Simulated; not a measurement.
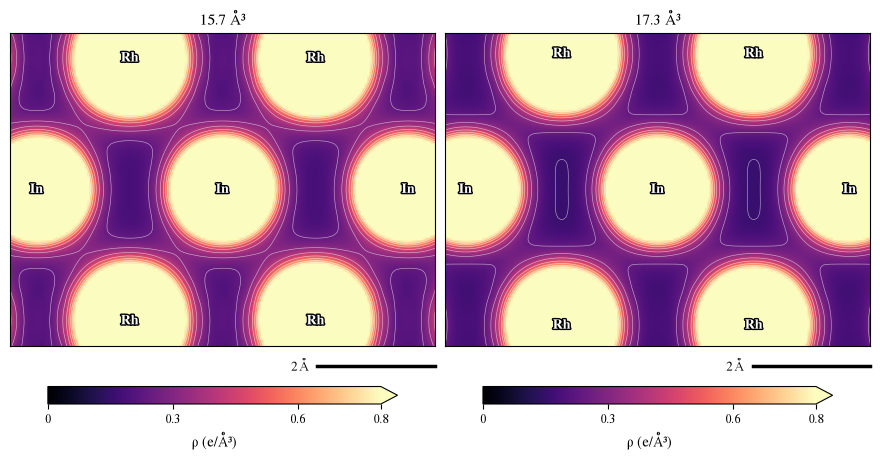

InRh. The valence pseudo-density of cells scaled evenly to different volumes (given per atom above each panel), on the (101) plane of each (indices in the axes of the cell below), at one length scale and on one colour scale.

Computed with an electronic-structure code, Kohn-Sham DFT of a periodic cell, PBEsol, built-in PAW.

In a PAW calculation such maps are meaningful between the atoms, not at the nuclei.

The largest cell:

```
In Rh
1.0
     3.25868    0.00000    0.00000
     0.00000    3.25868    0.00000
     0.00000    0.00000    3.25868
In Rh
1 1
Direct
  0.50000 0.50000 0.50000
  0.00000 0.00000 0.00000
```

| volume (Å³/atom) | In–Rh contact in the plane (Å) | ρ at its midpoint (e/Å³) | pressure (GPa) | 
| --- | --- | --- | --- |
| 15.67 | 2.730 | 0.319 | 6.5 | 
| 16.65 | 2.786 | ? | ? | 
| 17.30 | 2.822 | 0.274 | −9.6 | 

**What values belong in the row with question marks?**

Over the known rows ln ρ falls by 1.65 per Å of In–Rh distance (the line through the two), which gives 0.291 e/Å³ at 2.786 Å; the calculation gives 0.291 e/Å³. For the pressure, a straight line in volume between the neighbouring rows gives −3.2 GPa; the calculation gives −4.3, lower because pressure rises ever faster on compression.

Time and hardware: 3 timed runs behind this (PBEsol single point; inputs of 2 atoms) took 0.93 to 0.99 s of wall time each, on 2 threads of Intel Xeon Platinum 8375C (Ice Lake). Launch command: `dft run input.yaml --threads 2 --pin off --max-ram 5632MiB --backend cpu --events-out ev --progress --plain --runs-dir out`. The hosts were shared, and the program was a development build.
